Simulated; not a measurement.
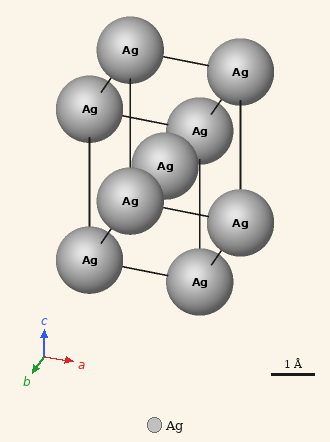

Figure 1. The starting structure (spheres-only view of the cell of the calculation, seen at an oblique angle). An atom can appear more than once, as a periodic image.

# Run report: Ag, geometry relaxation (part 1 of 2)

Ag (I4/mmm, 2 atoms in the cell), computed with DFT PBEsol, scalar-relativistic, plane waves, PAW, no spin polarisation.

The structure derives from a Materials Project entry. It belongs to a series of runs on one base structure; here: biaxial strain in the a-b plane, c and atoms relaxed: -4.5 %.

### The program's output
```
Engine: dft, x86_64-unknown-linux-gnu
Pseudopotentials: kind: paw
Pseudopotential: Ag, paw, valence charge 19, recommended cutoff 420 eV (normal), Ag.paw
Functional definition: PBEsol
  exchange = pbesol_x
  correlation = pbesol_c
Crystal: 2 atoms, lattice volume = 31.213 Å³
Basis set: ecut = 420 eV, 649 PW (Γ), exchange–correlation on 40×40×60 points (8 copies of the dense FFT grid, shifted against one another)
Bands: 23, of which v1, the nominal top of the filled ones, is band 19 counted from 1 (18 counted from 0)
Symmetry: 32 space group operations
Space group: I4/mmm (ITA 139), of the structure as read, at distance tolerance 3.1e-5 Å
k-points: 440 of 4536
Non-local potential: Ag, projectors of the file, l = 0: 3, l = 1: 2, l = 2: 2, l = 3: 1
PAW form: soft (Blöchl's): semilocal exchange-correlation on the pseudo side does not see the compensation charge
PAW frozen core: Ag, regenerated for the run's functional, and the local potential with it (the file was generated under x = pbe(κ = 0.804, μ = 0.2195149727645171), c = pbe(β = 0.06672455060314922))
PAW one-centre angular grid: Ag, 590 points (default); XC on 64 Gauss nodes
Initial density: superposition of atomic densities (neutral atoms: chi_scale 0, normalization atom), corrected by the library's trained network
Initial wavefunctions: pseudopotential atomic-orbital guess
Functional: x = pbesol(κ = 0.804, μ = 0.12345679012345678), c = pbesol(β = 0.046)
SCF iter   1: F=—  HF=-15044.426654 eV  |F-HF|=—  |Δ(HF+E_count)|=         —  Δρ=1.07e-2  dr2=3.19e-2  ethr=1.77e-3  ⟨swp⟩=4.5  Hψ=36760  notcnv=0
preconditioner: auto → Kerker (q_TF=auto, 2.819 Å⁻¹)  [metal: Δε(μ)=0.006 eV  Ē_g=11.898 eV  σ=0.100 eV  W_gap=0.04  n_scr=14 (ndim 8)  ℏωp=31.2 eV  f_vac=0.000  D(μ)=0.68/eV (n_scr^D=2)]
SCF iter   2: F=—  HF=-15044.418108 eV  |F-HF|=—  |Δ(HF+E_count)|=   8.55e-3  Δρ=2.93e-3  dr2=2.42e-3  ethr=8.39e-5  ⟨swp⟩=2.3  Hψ=18759  notcnv=0
SCF iter   3: F=—  HF=-15044.417413 eV  |F-HF|=—  |Δ(HF+E_count)|=   6.95e-4  Δρ=1.08e-3  dr2=1.84e-4  ethr=6.37e-6  ⟨swp⟩=2.1  Hψ=13271  notcnv=0
SCF iter   4: F=—  HF=-15044.417388 eV  |F-HF|=—  |Δ(HF+E_count)|=   2.45e-5  Δρ=1.57e-4  dr2=3.68e-6  ethr=4.85e-7  ⟨swp⟩=2.9  Hψ=19575  notcnv=0
SCF iter   5: F=—  HF=-15044.417404 eV  |F-HF|=—  |Δ(HF+E_count)|=   1.54e-5  Δρ=3.32e-5  dr2=3.45e-7  ethr=9.70e-9  ⟨swp⟩=2.9  Hψ=20719  notcnv=0
SCF iter   6: F=-15044.417404 eV  HF=-15044.417404 eV  |F-HF|=6.22e-10  |Δ(HF+E_count)|=   4.14e-8  Δρ=5.53e-6  dr2=8.24e-9  ethr=2.63e-10  ⟨swp⟩=7.5  Hψ=53608  notcnv=0
SCF 1 converged in 6 iterations: F = -15044.417404 eV  dr2 = 8.24e-9
  greatest PAW one-centre occupation: 1.001 electrons in one spin orbital (limit 2), on the Ag atom at site 1 (counted from 0), in its partial waves of l = 0
relax step   1: F+E_penalty+E_count = -15044.41740357 eV  Δ(F+E_penalty+E_count) = +0.000e0 eV  max|allowed force component| = 7.864e-30 eV/Å  Δτ_max = 0.0000 Å  P = +9.620 GPa  Ω = 31.213 Å³  fix = [a, b, gamma]  reactions: a +11.254, b +11.254 GPa  (6 SCF iters, dr2 threshold 1.00e-7 eV, accepted)
Crystal: 2 atoms, lattice volume = 32.502 Å³
Basis set: ecut = 420 eV, 659 PW (Γ), exchange–correlation on 40×40×60 points (8 copies of the dense FFT grid, shifted against one another)
Initial density: handed on by an earlier stage of this run
Initial wavefunctions: those handed on with the density
iter 1 solved again at ethr=1.86e-5 eV; its pass at ethr=3.10e-3 eV (dr2=7.08e-3 eV) is discarded
SCF iter   1: F=—  HF=-15044.440098 eV  |F-HF|=—  |Δ(HF+E_count)|=         —  Δρ=4.61e-3  dr2=6.93e-3  ethr=1.86e-5  ⟨swp⟩=1.1  Hψ=50337  notcnv=0
preconditioner: auto → Kerker (q_TF=auto, 2.800 Å⁻¹)  [metal: Δε(μ)=0.010 eV  Ē_g=11.642 eV  σ=0.100 eV  W_gap=0.06  n_scr=14 (ndim 8)  ℏωp=30.6 eV  f_vac=0.000  D(μ)=0.65/eV (n_scr^D=2)]
SCF iter   2: F=—  HF=-15044.438399 eV  |F-HF|=—  |Δ(HF+E_count)|=   1.70e-3  Δρ=2.08e-3  dr2=1.14e-3  ethr=1.82e-5  ⟨swp⟩=2.7  Hψ=14943  notcnv=0
SCF iter   3: F=—  HF=-15044.438118 eV  |F-HF|=—  |Δ(HF+E_count)|=   2.81e-4  Δρ=7.76e-4  dr2=1.24e-4  ethr=2.99e-6  ⟨swp⟩=1.7  Hψ=12190  notcnv=0
SCF iter   4: F=—  HF=-15044.438126 eV  |F-HF|=—  |Δ(HF+E_count)|=   8.22e-6  Δρ=1.22e-4  dr2=2.50e-6  ethr=3.27e-7  ⟨swp⟩=2.8  Hψ=18645  notcnv=0
SCF iter   5: F=—  HF=-15044.438126 eV  |F-HF|=—  |Δ(HF+E_count)|=   3.81e-7  Δρ=2.71e-5  dr2=2.08e-7  ethr=5.26e-10  ⟨swp⟩=8.0  Hψ=66218  notcnv=0
SCF iter   6: F=-15044.438126 eV  HF=-15044.438126 eV  |F-HF|=1.90e-9  |Δ(HF+E_count)|=   1.59e-8  Δρ=5.48e-6  dr2=8.64e-9  ethr=5.26e-10  ⟨swp⟩=6.5  Hψ=50698  notcnv=0
SCF 2 converged in 6 iterations: F = -15044.438126 eV  dr2 = 8.64e-9
relax step   2: F+E_penalty+E_count = -15044.43812637 eV  Δ(F+E_penalty+E_count) = -2.072e-2 eV  max|allowed force component| = 1.420e-29 eV/Å  Δτ_max = 0.0000 Å  P = +3.836 GPa  Ω = 32.502 Å³  energy of the carried Pulay correction = -3.961e-4 eV  fix = [a, b, gamma]  reactions: a +6.159, b +6.159 GPa  (6 SCF iters, dr2 threshold 2.00e-7 eV, accepted)
Crystal: 2 atoms, lattice volume = 32.357 Å³
iter 1 solved again at ethr=2.96e-7 eV; its pass at ethr=3.10e-3 eV (dr2=1.13e-4 eV) is discarded
SCF iter   1: F=—  HF=-15044.438584 eV  |F-HF|=—  |Δ(HF+E_count)|=         —  Δρ=5.10e-4  dr2=8.48e-5  ethr=2.96e-7  ⟨swp⟩=2.1  Hψ=47590  notcnv=0
preconditioner: auto → Kerker (q_TF=auto, 2.802 Å⁻¹)  [metal: Δε(μ)=0.009 eV  Ē_g=11.641 eV  σ=0.100 eV  W_gap=0.05  n_scr=14 (ndim 8)  ℏωp=30.6 eV  f_vac=0.000  D(μ)=0.64/eV (n_scr^D=2)]
SCF iter   2: F=—  HF=-15044.438584 eV  |F-HF|=—  |Δ(HF+E_count)|=   4.26e-7  Δρ=2.28e-4  dr2=1.34e-5  ethr=2.23e-7  ⟨swp⟩=2.6  Hψ=14914  notcnv=0
SCF iter   3: F=—  HF=-15044.438580 eV  |F-HF|=—  |Δ(HF+E_count)|=   3.51e-6  Δρ=8.54e-5  dr2=1.58e-6  ethr=3.53e-8  ⟨swp⟩=1.5  Hψ=11094  notcnv=0
SCF iter   4: F=-15044.438580 eV  HF=-15044.438580 eV  |F-HF|=9.05e-9  |Δ(HF+E_count)|=   1.48e-7  Δρ=1.65e-5  dr2=4.57e-8  ethr=5.26e-10  ⟨swp⟩=5.4  Hψ=60885  notcnv=0
SCF 3 converged in 4 iterations: F = -15044.438580 eV  dr2 = 4.57e-8
relax step   3: F+E_penalty+E_count = -15044.43858033 eV  Δ(F+E_penalty+E_count) = -4.540e-4 eV  max|allowed force component| = 4.289e-30 eV/Å  Δτ_max = 0.0000 Å  P = +4.409 GPa  Ω = 32.357 Å³  energy of the carried Pulay correction = -3.522e-4 eV  fix = [a, b, gamma]  reactions: a +6.659, b +6.659 GPa  (4 SCF iters, dr2 threshold 2.00e-7 eV, accepted)
Crystal: 2 atoms, lattice volume = 32.338 Å³
iter 1 solved again at ethr=4.29e-9 eV; its pass at ethr=3.10e-3 eV (dr2=1.63e-6 eV) is discarded
SCF iter   1: F=—  HF=-15044.438569 eV  |F-HF|=—  |Δ(HF+E_count)|=         —  Δρ=5.91e-5  dr2=1.17e-6  ethr=4.29e-9  ⟨swp⟩=2.1  Hψ=47182  notcnv=0
preconditioner: auto → Kerker (q_TF=auto, 2.803 Å⁻¹)  [metal: Δε(μ)=0.002 eV  Ē_g=11.644 eV  σ=0.100 eV  W_gap=0.01  n_scr=14 (ndim 8)  ℏωp=30.6 eV  f_vac=0.000  D(μ)=0.64/eV (n_scr^D=2)]
SCF iter   2: F=—  HF=-15044.438591 eV  |F-HF|=—  |Δ(HF+E_count)|=   2.17e-5  Δρ=3.15e-5  dr2=2.56e-7  ethr=3.08e-9  ⟨swp⟩=2.6  Hψ=14864  notcnv=0
SCF iter   3: F=—  HF=-15044.438591 eV  |F-HF|=—  |Δ(HF+E_count)|=   4.80e-8  Δρ=1.08e-5  dr2=2.87e-8  ethr=6.74e-10  ⟨swp⟩=1.1  Hψ=10221  notcnv=0
SCF iter   4: F=-15044.438591 eV  HF=-15044.438591 eV  |F-HF|=5.82e-11  |Δ(HF+E_count)|=   1.44e-9  Δρ=1.98e-6  dr2=8.06e-10  ethr=5.34e-11  ⟨swp⟩=6.0  Hψ=50035  notcnv=0
SCF 4 converged in 4 iterations: F = -15044.438591 eV  dr2 = 8.06e-10
relax step   4: F+E_penalty+E_count = -15044.43859090 eV  Δ(F+E_penalty+E_count) = -1.057e-5 eV  max|allowed force component| = 3.624e-30 eV/Å  Δτ_max = 0.0000 Å  P = +4.483 GPa  Ω = 32.338 Å³  energy of the carried Pulay correction = -3.467e-4 eV  fix = [a, b, gamma]  reactions: a +6.723, b +6.723 GPa  (4 SCF iters, dr2 threshold 2.03e-8 eV, accepted)
Initial wavefunctions: pseudopotential atomic-orbital guess (no wavefunctions were taken with the density)
iter 1 solved again at ethr=1.55e-9 eV; its pass at ethr=3.10e-3 eV (dr2=5.91e-7 eV) is discarded
SCF iter   1: F=—  HF=-15044.438838 eV  |F-HF|=—  |Δ(HF+E_count)|=         —  Δρ=1.20e-4  dr2=5.10e-7  ethr=1.55e-9  ⟨swp⟩=4.0  Hψ=69138  notcnv=0
SCF iter   2: F=—  HF=-15044.438862 eV  |F-HF|=—  |Δ(HF+E_count)|=   2.36e-5  Δρ=6.06e-5  dr2=1.23e-7  ethr=1.34e-9  ⟨swp⟩=2.2  Hψ=18558  notcnv=0
SCF iter   3: F=—  HF=-15044.438862 eV  |F-HF|=—  |Δ(HF+E_count)|=   3.77e-7  Δρ=1.06e-5  dr2=4.32e-9  ethr=3.24e-10  ⟨swp⟩=2.0  Hψ=18165  notcnv=0
SCF iter   4: F=—  HF=-15044.438862 eV  |F-HF|=—  |Δ(HF+E_count)|=   9.86e-9  Δρ=7.77e-7  dr2=4.74e-11  ethr=1.14e-11  ⟨swp⟩=2.8  Hψ=19009  notcnv=0
SCF iter   5: F=-15044.438862 eV  HF=-15044.438862 eV  |F-HF|=1.82e-12  |Δ(HF+E_count)|=  1.00e-10  Δρ=7.68e-8  dr2=1.17e-12  ethr=1.00e-12  ⟨swp⟩=4.0  Hψ=42464  notcnv=0
SCF 5 converged in 5 iterations: F = -15044.438862 eV  dr2 = 1.17e-12
relax step   5: F+E_penalty+E_count = -15044.43886245 eV  Δ(F+E_penalty+E_count) = -2.716e-4 eV  max|allowed force component| = 7.790e-30 eV/Å  Δτ_max = 0.0000 Å  P = +4.469 GPa  Ω = 32.338 Å³  fix = [a, b, gamma]  reactions: a +6.714, b +6.714 GPa  stress off target by 1.89e-2 GPa on what of the cell is left free  SCF on the basis re-selected at this cell (its energy is not comparable with the rows above)  (5 SCF iters)
basis re-selected at this cell: Δ(F+E_penalty+E_count) = -2.716e-4 eV, ΔP = -0.013 GPa vs the last step (what re-selecting the basis moved, of the pressure what is left beyond the Pulay correction that the steps carried, after the strain that the cell walked since its last selection, with what the two solves' SCF thresholds leave and, on support functions, any second-order correction that the steps lacked; it is no measure of the basis error at this ecutwfc). This SCF's stress stands 1.89e-2 GPa from its target on what of the cell is left free (relax.cell.stress_tol is 1.50e-2 GPa) and its largest allowed force component is 7.79e-30 eV/Å (relax.f_tol is 8.00e-3 eV/Å): not within both, so this SCF does not close the relaxation
Crystal: 2 atoms, lattice volume = 32.335 Å³
iter 1 solved again at ethr=1.91e-10 eV; its pass at ethr=3.10e-3 eV (dr2=7.27e-8 eV) is discarded
SCF iter   1: F=—  HF=-15044.438842 eV  |F-HF|=—  |Δ(HF+E_count)|=         —  Δρ=1.33e-5  dr2=5.76e-8  ethr=1.91e-10  ⟨swp⟩=2.1  Hψ=47265  notcnv=0
preconditioner: auto → Kerker (q_TF=auto, 2.803 Å⁻¹)  [metal: Δε(μ)=0.003 eV  Ē_g=11.645 eV  σ=0.100 eV  W_gap=0.01  n_scr=14 (ndim 8)  ℏωp=30.6 eV  f_vac=0.000  D(μ)=0.64/eV (n_scr^D=2)]
SCF iter   2: F=—  HF=-15044.438864 eV  |F-HF|=—  |Δ(HF+E_count)|=   2.20e-5  Δρ=5.88e-6  dr2=8.78e-9  ethr=1.52e-10  ⟨swp⟩=2.2  Hψ=14721  notcnv=0
SCF iter   3: F=—  HF=-15044.438864 eV  |F-HF|=—  |Δ(HF+E_count)|=   2.21e-9  Δρ=2.26e-6  dr2=1.12e-9  ethr=2.31e-11  ⟨swp⟩=1.5  Hψ=11167  notcnv=0
SCF iter   4: F=-15044.438864 eV  HF=-15044.438864 eV  |F-HF|=3.64e-12  |Δ(HF+E_count)|=  1.13e-10  Δρ=4.22e-7  dr2=3.03e-11  ethr=2.34e-12  ⟨swp⟩=5.1  Hψ=41925  notcnv=0
SCF 6 converged in 4 iterations: F = -15044.438864 eV  dr2 = 3.03e-11
relax step   6: F+E_penalty+E_count = -15044.43886378 eV  Δ(F+E_penalty+E_count) = -1.331e-6 eV  max|allowed force component| = 3.432e-29 eV/Å  Δτ_max = 0.0000 Å  P = +4.484 GPa  Ω = 32.335 Å³  energy of the carried Pulay correction = +1.110e-6 eV  fix = [a, b, gamma]  reactions: a +6.727, b +6.727 GPa  (4 SCF iters, dr2 threshold 8.91e-10 eV, accepted)
iter 1 solved again at ethr=4.28e-10 eV; its pass at ethr=3.10e-3 eV (dr2=1.63e-7 eV) is discarded
SCF iter   1: F=—  HF=-15044.438840 eV  |F-HF|=—  |Δ(HF+E_count)|=         —  Δρ=8.65e-7  dr2=6.99e-11  ethr=4.28e-10  ⟨swp⟩=4.0  Hψ=72322  notcnv=0
SCF iter   2: F=—  HF=-15044.438862 eV  |F-HF|=—  |Δ(HF+E_count)|=   2.21e-5  Δρ=3.37e-7  dr2=1.21e-11  ethr=1.00e-12  ⟨swp⟩=2.0  Hψ=18515  notcnv=0
SCF iter   3: F=—  HF=-15044.438862 eV  |F-HF|=—  |Δ(HF+E_count)|=    0.00e0  Δρ=1.72e-7  dr2=4.36e-12  ethr=1.00e-12  ⟨swp⟩=1.0  Hψ=10120  notcnv=0
SCF iter   4: F=-15044.438862 eV  HF=-15044.438862 eV  |F-HF|=1.82e-12  |Δ(HF+E_count)|=    0.00e0  Δρ=2.80e-8  dr2=1.91e-13  ethr=1.00e-12  ⟨swp⟩=4.2  Hψ=37435  notcnv=0
SCF 7 converged in 4 iterations: F = -15044.438862 eV  dr2 = 1.91e-13
relax step   7: F+E_penalty+E_count = -15044.43886204 eV  Δ(F+E_penalty+E_count) = +1.739e-6 eV  max|allowed force component| = 3.248e-30 eV/Å  Δτ_max = 0.0000 Å  P = +4.485 GPa  Ω = 32.335 Å³  fix = [a, b, gamma]  reactions: a +6.727, b +6.727 GPa  stress off target by 1.32e-4 GPa on what of the cell is left free  SCF on the basis re-selected at this cell (its energy is not comparable with the rows above)  (4 SCF iters)
```

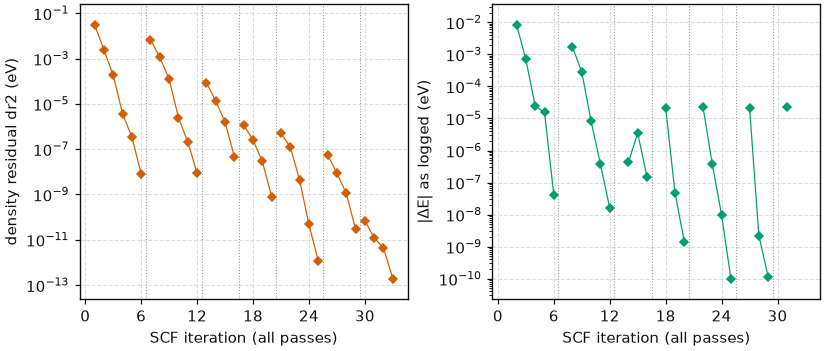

Figure 2. Convergence of the self-consistent field: density residual dr2 and size of the energy change against the SCF iteration. The dotted lines part the SCF passes of the relaxation: geometry steps, rejected trials and re-solves on a re-selected basis. The 7 passes take 4 to 6 iterations each, 33 in all.

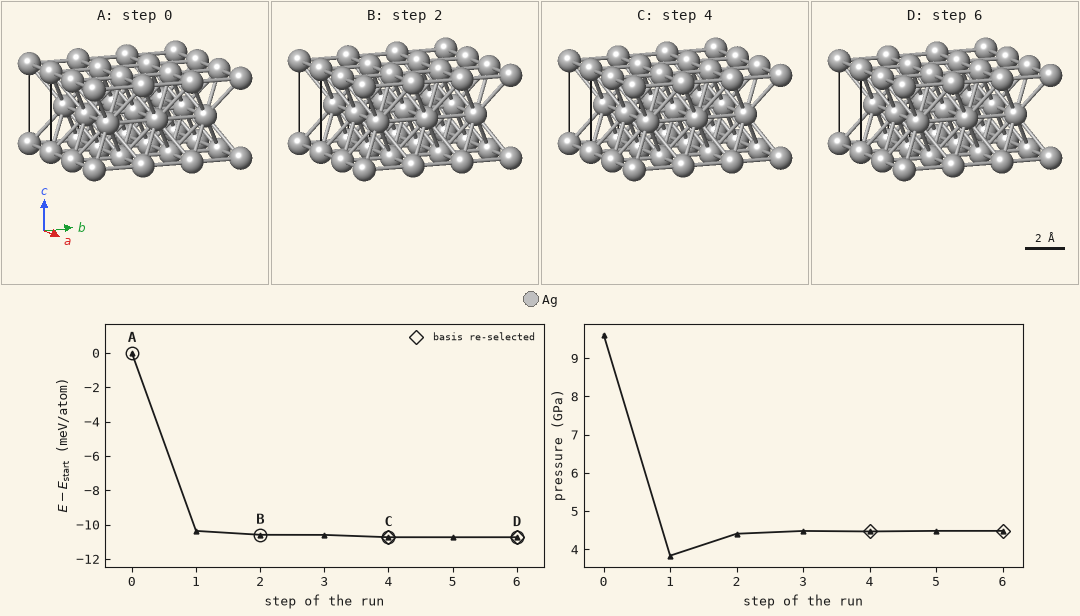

Figure 3. Frames of the relaxation (ball-and-stick view of the cell of the calculation, repeated 3 × 3 × 1, seen slightly off an axis) above the curves, on which the letters mark them (the first geometry is step 0 here and step 1 in the log).

Cost: the PBEsol cell relaxation behind this (2 atoms in its input) took 59 s of wall time on one thread of Intel Xeon 6975P-C (Granite Rapids), with a peak memory of 0.6 GiB. Launch command: `dft run input.yaml --threads 1 --pin off --max-ram 2560MiB --backend cpu --events-out ev --progress --plain --runs-dir out`. The host was shared, and the program was a development build.
